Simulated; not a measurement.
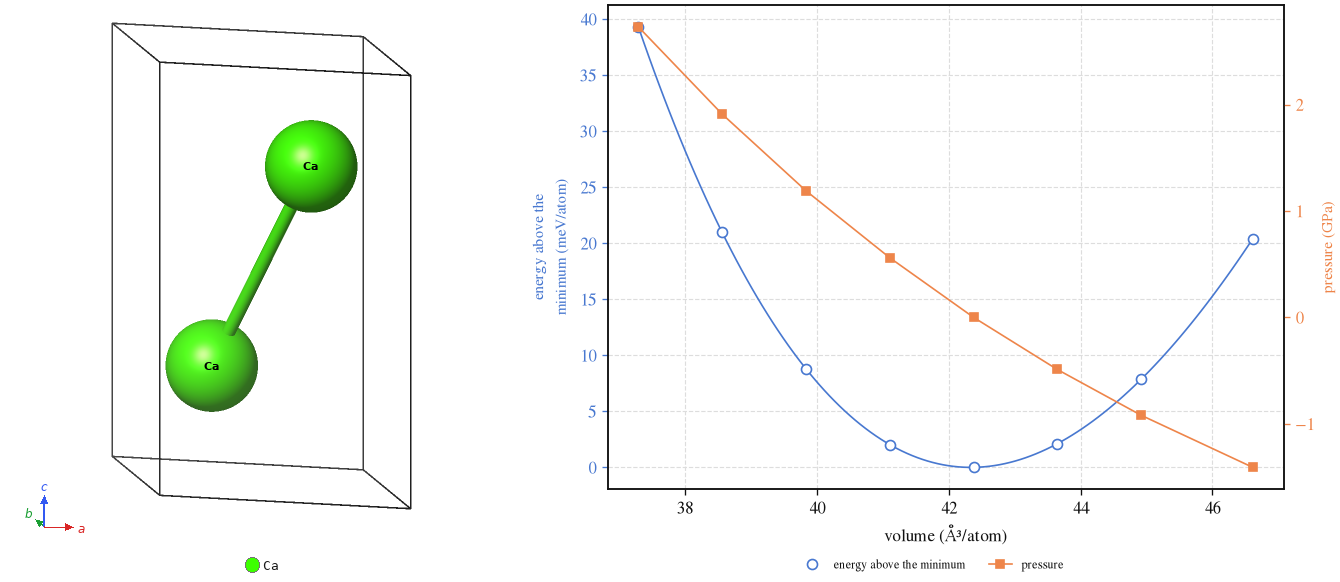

The picture above shows the energy above the minimum and pressure against volume for Ca, space group P6_3/mmc (No. 194). The conventional cell is drawn beside the plot.

Cell as given: a = 3.905 Å, b = 3.905 Å, c = 6.416 Å, α = 90.00°, β = 90.00°, γ = 120.00°; 2 atoms.

Method: third-order Birch-Murnaghan fit to density functional energies at scaled volumes of the given relaxed cell, shape and atoms relaxed at each volume (as far as symmetry leaves them free); energies count from the fitted minimum; plane waves with PAW datasets, Γ-centred k mesh. Level: PBE, no spin polarisation.

| setting | value |
| --- | --- |
| wave cutoff | 420 eV |
| k mesh | 12×12×8 |
| occupations | Gaussian |
| smearing width | 0.1 eV |

**What equilibrium volume and bulk modulus follow from the curve?**

A third-order Birch–Murnaghan fit gives V0 = 42.34 Å³/atom, B0 = 17.4 GPa and B′ = 3.4.

**Read off the course of the pressure.**

It falls from 2.73 GPa at volume 37.291 Å³/atom to −1.41 GPa at 46.613 Å³/atom, and changes sign near 42.4 Å³/atom.

**Is there a gap?**

No, the levels on the k mesh show a metal at every point.

Wall times with 2 atoms in the input, where recorded: PBE fixed-volume relaxation (7 runs), 10 to 15 s each; PBE cell relaxation, 29 s. They ran on one thread of Arm Neoverse V2. The times give a sense of scale, and aren't a controlled comparison. The hosts were shared, so the times are rough. The program was a development build.
